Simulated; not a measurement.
**Single-point calculation, with input and output: GaN**

The run: single-point calculation of GaN (slab, 16 atoms in the cell). Method and program: DFT PBE+D3(BJ), scalar-relativistic, plane waves, PAW, PAW set soft_1, no spin polarisation.

The structure derives from a Materials Project entry. Figures and captions count atoms from 1; the log counts them from 0 in places.

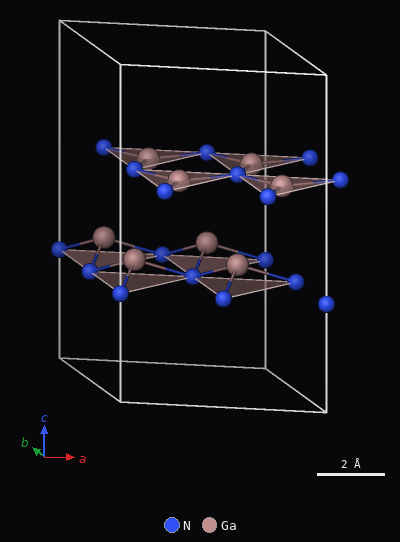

*The input geometry (polyhedral view of the cell of the calculation, with the vacuum cut short, seen slightly off an axis; polyhedra are completed across the faces of the cell). An atom can appear more than once, as a periodic image.*

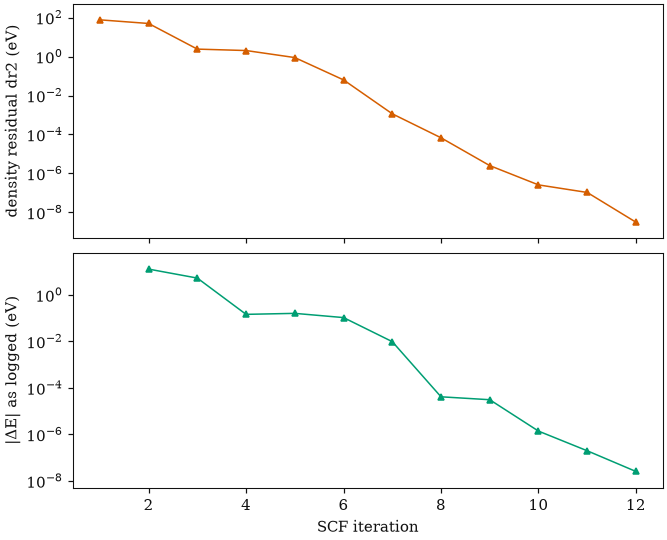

*Convergence of the self-consistent field: density residual dr2 and size of the energy change against the SCF iteration.*

The residual falls at every step.

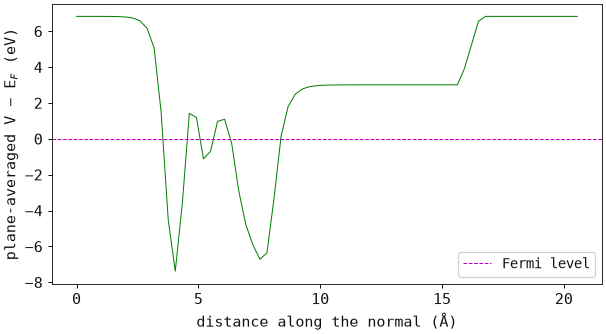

*Plane average of the electrostatic potential energy of an electron across the cell, from the Fermi level.*

The vacuum level lies 3.01 eV above the Fermi level on the upper side and 6.83 eV on the lower.

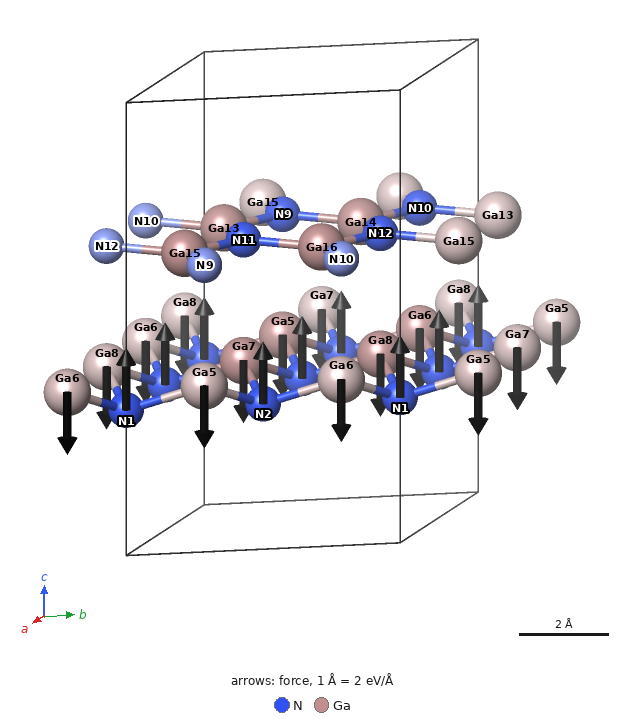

*Forces on the atoms as black arrows (ball-and-stick view of the cell of the calculation, with the vacuum cut short, seen slightly off an axis; neighbours outside the cell are drawn fainter; atoms are numbered from 1 in the order of the input); the smallest are left out.*

The largest act on Ga5, Ga6, Ga7, Ga8 (2.89 eV/Å); N1, N2, N3, N4 (2.87 eV/Å). The geometry is not a stationary point of this energy.

These pictures come from the run below.

**The input**
```yaml
crystal:
  lattice:
    - [6.3894493824, 0.0, 0.0]
    - [-3.1947246912, 5.5334254814, 0.0]
    - [0.0, 0.0, 20.8382304314]
  atoms:
    - { symbol: "N", position: [0.0, 0.0, 0.191954879] }
    - { symbol: "N", position: [0.0, 0.5, 0.191954879] }
    - { symbol: "N", position: [0.5, 0.0, 0.191954879] }
    - { symbol: "N", position: [0.5, 0.5, 0.191954879] }
    - { symbol: Ga, position: [0.1666666667, 0.3333333333, 0.2232493043] }
    - { symbol: Ga, position: [0.1666666667, 0.8333333333, 0.2232493043] }
    - { symbol: Ga, position: [0.6666666667, 0.3333333333, 0.2232493043] }
    - { symbol: Ga, position: [0.6666666667, 0.8333333333, 0.2232493043] }
    - { symbol: "N", position: [0.1666666667, 0.3333333333, 0.3569511555] }
    - { symbol: "N", position: [0.1666666667, 0.8333333333, 0.3569511555] }
    - { symbol: "N", position: [0.6666666667, 0.3333333333, 0.3569511555] }
    - { symbol: "N", position: [0.6666666667, 0.8333333333, 0.3569511555] }
    - { symbol: Ga, position: [0.3333333333, 0.1666666667, 0.3535997815] }
    - { symbol: Ga, position: [0.3333333333, 0.6666666667, 0.3535997815] }
    - { symbol: Ga, position: [0.8333333333, 0.1666666667, 0.3535997815] }
    - { symbol: Ga, position: [0.8333333333, 0.6666666667, 0.3535997815] }
basis:
  ecutwfc: 420
kpoints:
  mp_grid: { grid: [6, 6, 1] }
hamiltonian:
  xc: pbe
  pseudopotentials: { kind: paw, paw: { folder: soft_1 } }
  dispersion: d3bj
scf:
  occupations: { method: gaussian, width: 0.05 }
output:
  forces: true
  eigenvalues: true
efield:
  axis: 3
  dipole_correction: true
  ramp_width: 0.04
```

Launch command:
```bash
dft run input.yaml --threads 4 --pin off --max-ram 12288MiB --backend cpu --events-out ev --progress --plain --runs-dir out
```

**Output**
```
Engine: dft, aarch64-unknown-linux-gnu
Pseudopotentials: kind: paw
Pseudopotential: N, paw, valence charge 5, recommended cutoff 420 eV (normal), [file]
Pseudopotential: Ga, paw, valence charge 13, recommended cutoff 420 eV (normal), [file]
Functional definition: PBE
  parameter kappa = 0.804
  parameter beta = 0.06672455060314922
  exchange = pbe_x(kappa = kappa, mu = beta*pi^2/3)
  correlation = pbe_c(beta = beta)
Crystal: 16 atoms, lattice volume = 736.747 Å³
Basis set: ecut = 420 eV, 14445 PW (Γ), exchange–correlation on 90×90×288 points (8 copies of the dense FFT grid, shifted against one another)
Bands: 88, of which v1, the nominal top of the filled ones, is band 72 counted from 1 (71 counted from 0)
Symmetry: 24 space group operations
Space group: P3m1 (ITA 156), of the structure as read, at distance tolerance 9.0e-5 Å
k-points: 7 of 36 (time reversal used)
Non-local potential: N, projectors of the file, l = 0: 2, l = 1: 2, l = 2: 1
Non-local potential: Ga, projectors of the file, l = 0: 2, l = 1: 2, l = 2: 3, l = 3: 1
PAW form: soft (Blöchl's): semilocal exchange-correlation on the pseudo side does not see the compensation charge
PAW one-centre angular grid: N, 110 points (default); XC on 64 Gauss nodes
PAW one-centre angular grid: Ga, 590 points (default); XC on 64 Gauss nodes
Initial density: superposition of atomic densities (neutral atoms: chi_scale 0, normalization atom)
Initial wavefunctions: pseudopotential atomic-orbital guess
Functional: x = pbe(κ = 0.804, μ = 0.2195149727645171), c = pbe(β = 0.06672455060314922)
SCF iter   1: F=—  HF=-33355.535585 eV  |F-HF|=—  |Δ(HF+E_count)|=         —  Δρ=8.46e-2  dr2=7.63e1  ethr=3.10e-3  p=-0.000 e·Å  D=-9.42e-7 V/Å  ΔV_dip=0.00 eV  dr2_dipole=2.76e0  V_vac-E_F(+/−)=8.68/8.68 eV  ⟨swp⟩=6.7  Hψ=2508  notcnv=0  defer=22
efield: sawtooth ramp at fractional position 0.7545 (placed from the atoms, in the widest stretch of the axis that holds none; the zero of the levels goes with the place), width 0.0400; the density the first Hamiltonian is built on has a dipole p = -0.000 e·Å; the dipole correction subtracts the counter field D = -9.42e-7 V/Å, which shifts the + side's vacuum level by +0.00 eV against the − side's; the planar-averaged density in the ramp window peaks in size at 9.3e-6 e/Å³
preconditioner: auto → Resta (q_TF=auto, 2.078 Å⁻¹)  ε∞=2.2  [insulator: Δε(μ)=2.721 eV  Ē_g=14.828 eV  σ=0.050 eV  W_gap=1.00  n_scr=108 (ndim 8)  ℏωp=16.4 eV  f_vac=0.656  D(μ)=0.00/eV (n_scr^D=0)  ε∞_Penn≈2.2  vacuum switching on, ρ_ref=1.6e-2 e/Å³]
SCF iter   2: F=—  HF=-33342.599662 eV  |F-HF|=—  |Δ(HF+E_count)|=    1.29e1  Δρ=5.64e-2  dr2=4.96e1  ethr=3.10e-3  p=1.168 e·Å  D=2.87e-1 V/Å  ΔV_dip=-5.98 eV  dr2_dipole=7.67e0  V_vac-E_F(+/−)=2.19/8.17 eV  ⟨swp⟩=4.0  Hψ=1525  notcnv=0  defer=77
preconditioner: auto → LDOS  [insulator: Δε(μ)=0.096 eV  Ē_g=14.894 eV  σ=0.050 eV  W_gap=0.77  n_scr=108 (ndim 8)  ℏωp=16.4 eV  f_vac=0.667  D(μ)=3.33/eV (n_scr^D=6)  ε∞_Penn≈2.2  β→1.0]
SCF iter   3: F=—  HF=-33337.301613 eV  |F-HF|=—  |Δ(HF+E_count)|=    5.30e0  Δρ=1.33e-2  dr2=2.40e0  ethr=3.10e-3  p=0.391 e·Å  D=9.59e-2 V/Å  ΔV_dip=-2.00 eV  dr2_dipole=4.25e-1  V_vac-E_F(+/−)=4.73/6.73 eV  ⟨swp⟩=3.0  Hψ=1283  notcnv=0  defer=56
SCF iter   4: F=—  HF=-33337.155985 eV  |F-HF|=—  |Δ(HF+E_count)|=   1.46e-1  Δρ=7.97e-3  dr2=2.03e0  ethr=1.66e-3  p=0.976 e·Å  D=2.40e-1 V/Å  ΔV_dip=-5.00 eV  dr2_dipole=4.94e-1  V_vac-E_F(+/−)=2.50/7.49 eV  ⟨swp⟩=3.4  Hψ=908  notcnv=0  defer=52
SCF iter   5: F=—  HF=-33336.994676 eV  |F-HF|=—  |Δ(HF+E_count)|=   1.61e-1  Δρ=5.11e-3  dr2=8.84e-1  ethr=1.41e-3  p=0.880 e·Å  D=2.16e-1 V/Å  ΔV_dip=-4.50 eV  dr2_dipole=1.92e-1  V_vac-E_F(+/−)=2.74/7.25 eV  ⟨swp⟩=2.0  Hψ=765  notcnv=0  defer=56
SCF iter   6: F=—  HF=-33336.888750 eV  |F-HF|=—  |Δ(HF+E_count)|=   1.06e-1  Δρ=1.16e-3  dr2=6.32e-2  ethr=6.14e-4  p=0.791 e·Å  D=1.94e-1 V/Å  ΔV_dip=-4.05 eV  dr2_dipole=1.60e-2  V_vac-E_F(+/−)=2.92/6.97 eV  ⟨swp⟩=3.0  Hψ=696  notcnv=0  defer=57
SCF iter   7: F=—  HF=-33336.878969 eV  |F-HF|=—  |Δ(HF+E_count)|=   9.78e-3  Δρ=3.91e-4  dr2=1.15e-3  ethr=4.39e-5  p=0.744 e·Å  D=1.83e-1 V/Å  ΔV_dip=-3.81 eV  dr2_dipole=2.79e-5  V_vac-E_F(+/−)=3.03/6.83 eV  ⟨swp⟩=2.0  Hψ=956  notcnv=0  defer=57
SCF iter   8: F=—  HF=-33336.878927 eV  |F-HF|=—  |Δ(HF+E_count)|=   4.15e-5  Δρ=1.41e-4  dr2=6.77e-5  ethr=8.00e-7  p=0.745 e·Å  D=1.83e-1 V/Å  ΔV_dip=-3.81 eV  dr2_dipole=6.76e-6  V_vac-E_F(+/−)=3.02/6.83 eV  ⟨swp⟩=2.0  Hψ=1058  notcnv=0  defer=57
SCF iter   9: F=—  HF=-33336.878959 eV  |F-HF|=—  |Δ(HF+E_count)|=   3.11e-5  Δρ=1.91e-5  dr2=2.53e-6  ethr=4.70e-8  p=0.746 e·Å  D=1.83e-1 V/Å  ΔV_dip=-3.82 eV  dr2_dipole=1.08e-7  V_vac-E_F(+/−)=3.01/6.83 eV  ⟨swp⟩=2.0  Hψ=1085  notcnv=0  defer=57
SCF iter  10: F=—  HF=-33336.878960 eV  |F-HF|=—  |Δ(HF+E_count)|=   1.39e-6  Δρ=6.30e-6  dr2=2.59e-7  ethr=1.75e-9  p=0.746 e·Å  D=1.83e-1 V/Å  ΔV_dip=-3.82 eV  dr2_dipole=2.31e-8  V_vac-E_F(+/−)=3.01/6.83 eV  ⟨swp⟩=2.1  Hψ=1061  notcnv=0  defer=57
SCF iter  11: F=—  HF=-33336.878960 eV  |F-HF|=—  |Δ(HF+E_count)|=   1.98e-7  Δρ=2.76e-6  dr2=1.06e-7  ethr=6.94e-11  p=0.746 e·Å  D=1.83e-1 V/Å  ΔV_dip=-3.82 eV  dr2_dipole=7.08e-11  V_vac-E_F(+/−)=3.01/6.83 eV  ⟨swp⟩=19.4  Hψ=4168  notcnv=0
SCF iter  12: F=-33336.878960 eV  HF=-33336.878960 eV  |F-HF|=4.85e-8  |Δ(HF+E_count)|=   2.55e-8  Δρ=6.40e-7  dr2=3.15e-9  ethr=6.94e-11  p=0.746 e·Å  D=1.83e-1 V/Å  ΔV_dip=-3.82 eV  dr2_dipole=2.07e-10  V_vac-E_F(+/−)=3.01/6.83 eV  ⟨swp⟩=6.7  Hψ=2441  notcnv=0
SCF 1 converged in 12 iterations: F = -33336.878960 eV  dr2 = 3.15e-9
  greatest PAW one-centre occupation: 0.996 electrons in one spin orbital (limit 2), on the Ga atom at site 15 (counted from 0), in its partial waves of l = 2
SCF converged after 12 iterations
Free energy (F): -33336.878960 eV
Harris-Foulkes:  -33336.878960 eV  (|F-HF|=4.85e-8)
Internal energy: -33336.878957 eV  (E = F + TS)
E sigma→0 (E₀):  -33336.878959 eV
Entropy (-TS):   -0.000003 eV (-0.000 meV/atom)
Fermi energy:    -1.023748 eV
Dipole field:    D = 0.183208 V/Å  (p = 0.745936 e·Å, saw-weighted, corrected)
Work function:   Φ+ = 3.0109 eV   Φ− = 6.8286 eV
Levels:          The Fermi level and band energies are counted from a zero that moves with the ramp; work functions are not
--- Per-component energies (eV) ---
  E_band       = -1741.577626
  E_kinetic    = 1896.305438
  E_local      = -115140.873822  (includes V_loc(G=0)·N_el)
  E_nonlocal   = -446.328042
  E_hartree    = 58219.315576
  E_xc         = -969.473422
  E_vxc        = -1033.815161  (∫ρ·V_xc dr)
  E_paw        = -16973.940167  (= ΣΔE_a)
  E_vpaw       = -3450.089205  (= ΣTr[D̂ρ^β])
  E_aug_tail   = 0.005330  (compensation charges beyond the density's cutoff)
  E_efield     = 0.068331  (sawtooth field / dipole correction)
  E_vefield    = -5.410651  (∫n·V_field dr)
  E_ewald      = 40080.350535
  E_disp       = -2.308713  (pairwise vdW)
  E_smearing   = -0.000003  (= −TS)
  E_closure    = -0.000000  (closes the sum)
  Σ components = -33336.878960   (vs F -33336.878960, Δ=0.00e0)
--- Forces (eV/Å), atoms counted from 1 ---
  atom   1  N      0.00000000    -0.00000000     2.87448465
  atom   2  N      0.00000000    -0.00000000     2.87448465
  atom   3  N      0.00000000    -0.00000000     2.87448465
  atom   4  N      0.00000000    -0.00000000     2.87448465
  atom   5  Ga    -0.00000000    -0.00000000    -2.89162377
  atom   6  Ga    -0.00000000    -0.00000000    -2.89162377
  atom   7  Ga    -0.00000000    -0.00000000    -2.89162377
  atom   8  Ga    -0.00000000    -0.00000000    -2.89162377
  atom   9  N     -0.00000000    -0.00000000     0.00846832
  atom  10  N     -0.00000000    -0.00000000     0.00846832
  atom  11  N      0.00000000    -0.00000000     0.00846832
  atom  12  N     -0.00000000    -0.00000000     0.00846832
  atom  13  Ga     0.00000000    -0.00000000     0.00865057
  atom  14  Ga     0.00000000    -0.00000000     0.00865057
  atom  15  Ga     0.00000000    -0.00000000     0.00865057
  atom  16  Ga     0.00000000    -0.00000000     0.00865057
  max |Σ_I F_I| component: 8.09e-5 eV/Å
--- Band table (eV; the first three rows and the last of 7) ---
  k-point 0: bands = ["-18.9301", "-18.2716", "-18.2716", "-18.2716", "-16.9328", "-16.9328", "-16.8214", "-16.8214", "-16.8214", "-16.7834", "-16.7834", "-16.7834", "-16.6805", "-16.6805", "-16.6805", "-16.6558", "-16.6558", "-16.6070", "-16.6070", "-16.6070", "-16.0897", "-15.8899", "-15.7084", "-15.7084", "-15.7084", "-14.9038", "-14.9038", "-14.9038", "-14.7483", "-14.7483", "-14.7264", "-14.7264", "-14.7264", "-14.6978", "-14.6978", "-14.6978", "-14.5856", "-14.5856", "-14.5852", "-14.5852", "-14.5852", "-14.4538", "-14.4538", "-14.4538", "-14.1660", "-12.6816", "-12.6816", "-12.6816", "-9.7057", "-9.7057", "-9.7057", "-7.1374", "-6.9444", "-6.9444", "-6.9444", "-5.6690", "-5.6690", "-5.6690", "-4.2340", "-4.2340", "-4.2340", "-3.9022", "-3.8494", "-3.8494", "-2.5554", "-2.5554", "-2.5554", "-2.2279", "-2.2279", "-2.2279", "-1.1554", "-1.1554", "-0.8984", "0.5258", "0.5258", "0.5258", "1.1775", "1.4725", "1.4725", "1.4725", "1.7333", "2.5866", "2.5866", "2.5866", "2.9781", "4.3897", "4.3897", "4.3897"]
  k-point 1: bands = ["-18.8755", "-18.3004", "-18.2653", "-18.2653", "-16.9346", "-16.9126", "-16.8354", "-16.8346", "-16.8346", "-16.7810", "-16.7810", "-16.7768", "-16.6845", "-16.6845", "-16.6810", "-16.6652", "-16.6570", "-16.6280", "-16.6129", "-16.6129", "-16.0487", "-15.8622", "-15.7100", "-15.7027", "-15.7027", "-15.0473", "-14.9006", "-14.9006", "-14.7552", "-14.7403", "-14.7312", "-14.7224", "-14.7224", "-14.7007", "-14.7007", "-14.6979", "-14.6039", "-14.5907", "-14.5892", "-14.5892", "-14.5818", "-14.4665", "-14.4653", "-14.4653", "-14.1077", "-12.8494", "-12.6810", "-12.6810", "-9.5584", "-9.5584", "-9.3333", "-7.0291", "-6.8143", "-6.8143", "-6.6608", "-5.9704", "-5.9704", "-5.5635", "-4.5191", "-4.4671", "-4.2549", "-4.2549", "-3.9941", "-3.7316", "-2.9287", "-2.9287", "-2.4730", "-2.3083", "-2.1336", "-2.1336", "-1.6699", "-1.2640", "-0.5207", "0.6789", "0.6789", "0.7139", "1.3981", "1.5263", "1.6398", "1.6398", "1.9628", "2.6895", "2.8270", "2.8270", "3.1045", "4.2310", "4.5028", "4.5028"]
  k-point 2: bands = ["-18.7305", "-18.3925", "-18.2524", "-18.2524", "-16.9326", "-16.8730", "-16.8650", "-16.8650", "-16.8568", "-16.7726", "-16.7726", "-16.7553", "-16.7038", "-16.6938", "-16.6938", "-16.6904", "-16.6630", "-16.6603", "-16.6226", "-16.6226", "-15.9296", "-15.7916", "-15.7230", "-15.6911", "-15.6911", "-15.3722", "-14.8945", "-14.8945", "-14.7624", "-14.7398", "-14.7289", "-14.7289", "-14.7223", "-14.6995", "-14.6887", "-14.6887", "-14.6195", "-14.6036", "-14.6027", "-14.6027", "-14.5677", "-14.4994", "-14.4861", "-14.4861", "-13.9316", "-13.2332", "-12.6802", "-12.6802", "-9.1911", "-9.1911", "-8.3791", "-6.7376", "-6.6374", "-6.6374", "-6.4763", "-6.4763", "-6.1378", "-5.7019", "-5.2662", "-4.7463", "-4.3675", "-4.2800", "-4.2800", "-3.6406", "-3.5809", "-3.5809", "-2.6104", "-2.5675", "-2.2412", "-2.0701", "-2.0701", "-1.5472", "0.1207", "0.8908", "0.9680", "0.9680", "1.6892", "1.7344", "1.9339", "1.9339", "2.5341", "2.9847", "3.3313", "3.3313", "3.4443", "3.8697", "4.6180", "4.7659"]
  k-point 6: bands = ["-18.4620", "-18.4620", "-18.4620", "-18.1810", "-16.9195", "-16.9195", "-16.9195", "-16.8695", "-16.7682", "-16.7378", "-16.7378", "-16.7378", "-16.7284", "-16.7284", "-16.7284", "-16.7152", "-16.6701", "-16.6701", "-16.6701", "-16.6155", "-15.7362", "-15.7362", "-15.7362", "-15.6727", "-15.5310", "-15.5310", "-15.5310", "-14.7528", "-14.7528", "-14.7528", "-14.7428", "-14.7248", "-14.7037", "-14.7037", "-14.7037", "-14.6330", "-14.6204", "-14.6204", "-14.6204", "-14.5271", "-14.5271", "-14.5271", "-14.5099", "-14.4406", "-13.4413", "-13.4413", "-13.4413", "-12.3329", "-9.1799", "-7.8774", "-7.5026", "-7.5026", "-7.5026", "-6.4036", "-6.0572", "-6.0572", "-6.0572", "-5.5169", "-5.5169", "-5.5169", "-4.8115", "-4.3802", "-4.3802", "-4.3802", "-3.8332", "-2.7569", "-2.7569", "-2.7569", "-2.4758", "-2.4758", "-2.4758", "-1.7761", "0.9911", "0.9911", "0.9911", "0.9930", "1.9612", "1.9612", "1.9612", "2.0129", "3.5740", "3.5740", "3.5740", "3.8264", "3.8427", "3.8427", "3.8427", "4.7635"]
```

**Results in brief**

- outcome: converged
- electrons treated: 144
- free energy: −33336.8790 eV
- vacuum level above the Fermi level, top face: 3.01 eV
- vacuum level above the Fermi level, bottom face: 6.83 eV
- Fermi energy: −1.024 eV
- gap on the k-point mesh: 0.26 eV
- vacuum level above the Fermi level (upper face): 3.01 eV
- largest force (length of the vector): 2.892 eV/Å
- hardware: 4 threads of Arm Neoverse V1, 24 GiB of memory available, shared host
- wall time: 15 s (CPU time 60 s)
- peak memory: 1.5 GiB
